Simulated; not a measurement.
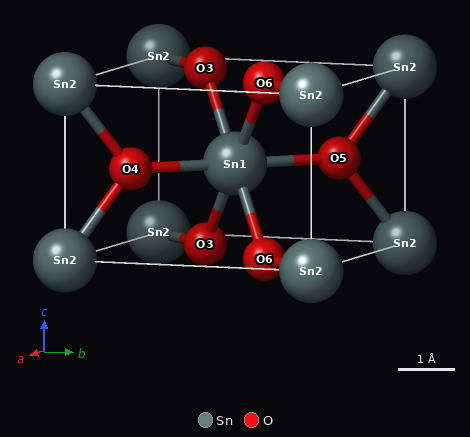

Fig. 1: The input geometry of run A (ball-and-stick view of the cell of the calculation, seen slightly off an axis; atoms are numbered from 1 in the order of the input). Near neighbours in the crystal (not all of them lie inside the picture): Sn has 6 O at 2.07 Å; O has 3 Sn at 2.07 Å.

# SnO₂: a changed input and its effect

System: SnO₂ (6 atoms in the cell).
Method of run A: DFT PBEsol, scalar-relativistic, plane waves, PAW, no spin polarisation.

The structure derives from a Materials Project entry. Text and figures count atoms from 1; the logs count them from 0 in places.

Input file, run A:
```yaml
crystal:
  lattice:
    - [4.7686576438, 0.0, 0.0]
    - [0.0, 4.7700658055, 0.0]
    - [0.0, 0.0, 3.2119791413]
  atoms:
    - { symbol: Sn, position: [0.5, 0.5, 0.5] }
    - { symbol: Sn, position: [0.0, 0.0, 0.0] }
    - { symbol: O, position: [0.3062100025, 0.3063470845, 0.0] }
    - { symbol: O, position: [0.8062100025, 0.1936529155, 0.5] }
    - { symbol: O, position: [0.1937899975, 0.8063470845, 0.5] }
    - { symbol: O, position: [0.6937899975, 0.6936529155, 0.0] }
basis:
  ecutwfc: 420
kpoints:
  mp_grid: { grid: [6, 6, 8] }
  band_path: { path: [VBM, CBM], npoints: 2 }
hamiltonian:
  xc: pbesol
scf:
  occupations: { method: gaussian, width: 0.02 }
output:
  forces: true
  stress: true
  eigenvalues: true
checkpoint:
  read: start.run
  write: ck
  compress: false
  write_wavefunctions: false
  write_every: 100000
```

Command:
```bash
dft run input.yaml --threads 1 --pin off --max-ram 2560MiB --backend cpu --events-out ev --progress --plain --runs-dir out
```

Hardware: 1 thread of Arm Neoverse V2, 24 GiB of memory available, shared host.

Output, shortened to warnings, some set-up lines, iterations and results (run A):
```
Basis set: ecut = 420 eV, 1435 PW (Γ), exchange–correlation on 64×64×48 points (8 copies of the dense FFT grid, shifted against one another)
Symmetry: 8 space group operations
k-points: 80 of 288
Initial density: read from a saved state, or passed on in memory by an earlier SCF of this step, an earlier step, the calling program or the single point that the run made first
[...]
SCF iter   1: F=—  HF=-14143.067734 eV  |F-HF|=—  |Δ(HF+E_count)|=         —  Δρ=1.38e-6  dr2=1.88e-9  ethr=1.90e-8  ⟨swp⟩=3.7  Hψ=19054  notcnv=0
SCF iter   2: F=-14143.067734 eV  HF=-14143.067734 eV  |F-HF|=1.11e-10  |Δ(HF+E_count)|=   5.24e-9  Δρ=1.16e-6  dr2=1.27e-9  ethr=3.61e-12  ⟨swp⟩=6.9  Hψ=10626  notcnv=0
SCF 1 converged in 2 iterations: F = -14143.067734 eV  dr2 = 1.27e-9
NSCF: frozen V_eff on 64 k-points
NSCF: frozen V_eff on 56 k-points
NSCF: frozen V_eff on 7 k-points
NSCF: frozen V_eff on 7 k-points
NSCF: frozen V_eff on 7 k-points
NSCF: frozen V_eff on 7 k-points
NSCF: frozen V_eff on 7 k-points
NSCF: frozen V_eff on 7 k-points
NSCF: frozen V_eff on 3 k-points
SCF converged after 2 iterations
Free energy (F): -14143.067734 eV
Harris-Foulkes:  -14143.067734 eV  (|F-HF|=1.11e-10)
Internal energy: -14143.067734 eV  (E = F + TS)
E sigma→0 (E₀):  -14143.067734 eV
Fermi energy:    9.544983 eV
--- Per-component energies (eV) ---
  E_band       = -136.482005
  E_kinetic    = 1079.337682
  E_local      = -2895.206025  (includes V_loc(G=0)·N_el)
  E_nonlocal   = 139.009532
  E_hartree    = 1495.098853
  E_xc         = -1043.552010
  E_vxc        = -561.537275  (∫ρ·V_xc dr)
  E_paw        = -8763.188809  (= ΣΔE_a)
  E_vpaw       = -888.294402  (= ΣTr[D̂ρ^β])
  E_aug_tail   = 0.009918  (compensation charges beyond the density's cutoff)
  E_ewald      = -4155.287708
  E_core_change = 0.710831  (= ΣΔE_core)
  E_smearing   = -0.000000  (= −TS)
  E_closure    = -0.000000  (closes the sum)
  Σ components = -14143.067734   (vs F -14143.067734, Δ=0.00e0)
--- Forces (eV/Å), atoms counted from 1 ---
  atom   1  Sn     0.00000000     0.00000000     0.00000000
  atom   2  Sn    -0.00000000     0.00000000     0.00000000
  atom   3  O     -0.00003886    -0.00018793     0.00000000
  atom   4  O     -0.00003886     0.00018793     0.00000000
  atom   5  O      0.00003886    -0.00018793     0.00000000
  atom   6  O      0.00003886     0.00018793     0.00000000
  max |Σ_I F_I| component: 0.00e0 eV/Å
--- Stress (GPa, compression-positive) ---
       -0.006334       0.000000       0.000000
        0.000000      -0.024750       0.000000
        0.000000       0.000000      -0.005676
  P = ⅓ Tr σ = -0.0123 GPa (-0.123 kbar)
```

The input of run B differs as follows (lines with − go, lines with + come):
```diff
-    - [4.7686576438, 0.0, 0.0]
-    - [0.0, 4.7700658055, 0.0]
-    - [0.0, 0.0, 3.2119791413]
+    - [4.9594039495, 0.0, 0.0]
+    - [0.0, 4.9608684377, 0.0]
+    - [0.0, 0.0, 3.1349624049]
-    - { symbol: O, position: [0.3062100025, 0.3063470845, 0.0] }
-    - { symbol: O, position: [0.8062100025, 0.1936529155, 0.5] }
-    - { symbol: O, position: [0.1937899975, 0.8063470845, 0.5] }
-    - { symbol: O, position: [0.6937899975, 0.6936529155, 0.0] }
+    - { symbol: O, position: [0.3074638526, 0.3075430387, 0.0] }
+    - { symbol: O, position: [0.8074638526, 0.1924569613, 0.5] }
+    - { symbol: O, position: [0.1925361474, 0.8075430387, 0.5] }
+    - { symbol: O, position: [0.6925361474, 0.6924569613, 0.0] }
```

Predict how the results change.

With the same functional and potentials, run B lies 31.9 meV per atom higher. The gap on the mesh goes from 0.92 to 0.64 eV. The pressure goes from −0.01 to −6.47 GPa. The volume per atom goes from 12.18 to 12.85 Å³. The plane waves at Γ go from 1435 to 1527.

Output, shortened to warnings, some set-up lines, iterations and results (run B):
```
Basis set: ecut = 420 eV, 1527 PW (Γ), exchange–correlation on 72×72×48 points (8 copies of the dense FFT grid, shifted against one another)
Symmetry: 8 space group operations
k-points: 80 of 288
Initial density: read from a saved state, or passed on in memory by an earlier SCF of this step, an earlier step, the calling program or the single point that the run made first
[...]
SCF iter   1: F=—  HF=-14142.876528 eV  |F-HF|=—  |Δ(HF+E_count)|=         —  Δρ=9.14e-7  dr2=5.35e-10  ethr=2.22e-8  ⟨swp⟩=3.7  Hψ=19042  notcnv=0
SCF iter   2: F=-14142.876528 eV  HF=-14142.876528 eV  |F-HF|=4.73e-10  |Δ(HF+E_count)|=   3.89e-9  Δρ=9.36e-7  dr2=5.11e-10  ethr=1.03e-12  ⟨swp⟩=6.7  Hψ=10542  notcnv=0
SCF 1 converged in 2 iterations: F = -14142.876528 eV  dr2 = 5.11e-10
NSCF: frozen V_eff on 64 k-points
NSCF: frozen V_eff on 64 k-points
NSCF: frozen V_eff on 6 k-points
NSCF: frozen V_eff on 7 k-points
NSCF: frozen V_eff on 7 k-points
NSCF: frozen V_eff on 7 k-points
NSCF: frozen V_eff on 7 k-points
NSCF: frozen V_eff on 7 k-points
NSCF: frozen V_eff on 7 k-points
NSCF: frozen V_eff on 3 k-points
SCF converged after 2 iterations
Free energy (F): -14142.876528 eV
Harris-Foulkes:  -14142.876528 eV  (|F-HF|=4.73e-10)
Internal energy: -14142.876528 eV  (E = F + TS)
E sigma→0 (E₀):  -14142.876528 eV
Fermi energy:    8.579194 eV
--- Per-component energies (eV) ---
  E_band       = -178.969095
  E_kinetic    = 1074.042790
  E_local      = -3060.309869  (includes V_loc(G=0)·N_el)
  E_nonlocal   = 138.205697
  E_hartree    = 1557.372161
  E_xc         = -1042.310151
  E_vxc        = -559.794194  (∫ρ·V_xc dr)
  E_paw        = -8761.390452  (= ΣΔE_a)
  E_vpaw       = -885.867083  (= ΣTr[D̂ρ^β])
  E_aug_tail   = 0.009751  (compensation charges beyond the density's cutoff)
  E_ewald      = -4049.207287
  E_core_change = 0.710831  (= ΣΔE_core)
  E_smearing   = -0.000000  (= −TS)
  E_closure    = 0.000000  (closes the sum)
  Σ components = -14142.876528   (vs F -14142.876528, Δ=0.00e0)
--- Forces (eV/Å), atoms counted from 1 ---
  atom   1  Sn    -0.00000000     0.00000000     0.00000000
  atom   2  Sn     0.00000000     0.00000000     0.00000000
  atom   3  O      0.00002253    -0.00002213     0.00000000
  atom   4  O      0.00002253     0.00002213     0.00000000
  atom   5  O     -0.00002253    -0.00002213     0.00000000
  atom   6  O     -0.00002253     0.00002213     0.00000000
  max |Σ_I F_I| component: 0.00e0 eV/Å
--- Stress (GPa, compression-positive) ---
       -9.690183       0.000000       0.000000
        0.000000      -9.712684       0.000000
        0.000000       0.000000      -0.000794
  P = ⅓ Tr σ = -6.4679 GPa (-64.679 kbar)
```

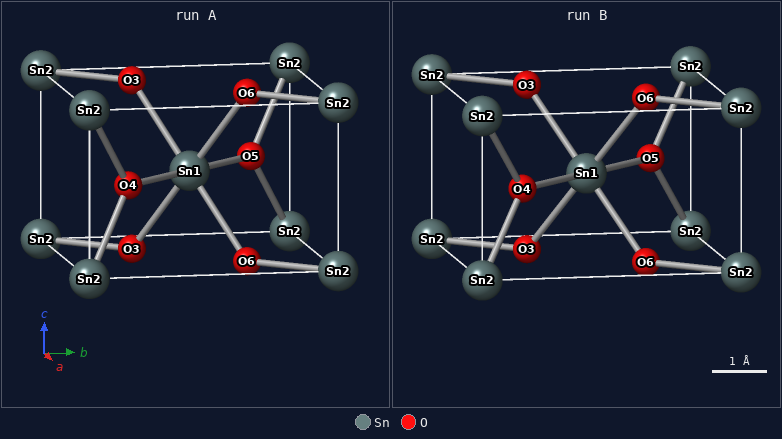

Fig. 2: The two input geometries at one scale (ball-and-stick view of the cell of the calculation, seen slightly off an axis). The largest moves relative to the cell, 0.009 Å, are those of O3, O4, O5 and O6. Sn stays in place. (The mean shift of all atoms is removed.) Cell: a 4.769 → 4.959 Å (+4.0 %), b 4.770 → 4.961 Å (+4.0 %), c 3.212 → 3.135 Å (−2.4 %). Volume +5.6 %. Among the contacts that change: Sn1–O4 2.066 → 2.157 Å.

The two runs side by side:

```tsv
quantity	run A	run B
outcome	converged	converged
free energy per atom (eV)	−2357.1780	−2357.1461
gap on the mesh (eV)	0.92	0.64
pressure (GPa)	−0.01	−6.47
volume per atom (Å³)	12.18	12.85
largest force (eV/Å)	0.000	0.000
irreducible k-points	80	80
plane waves at Γ	1435	1527
wall time (shared host)	12 s	15 s
```
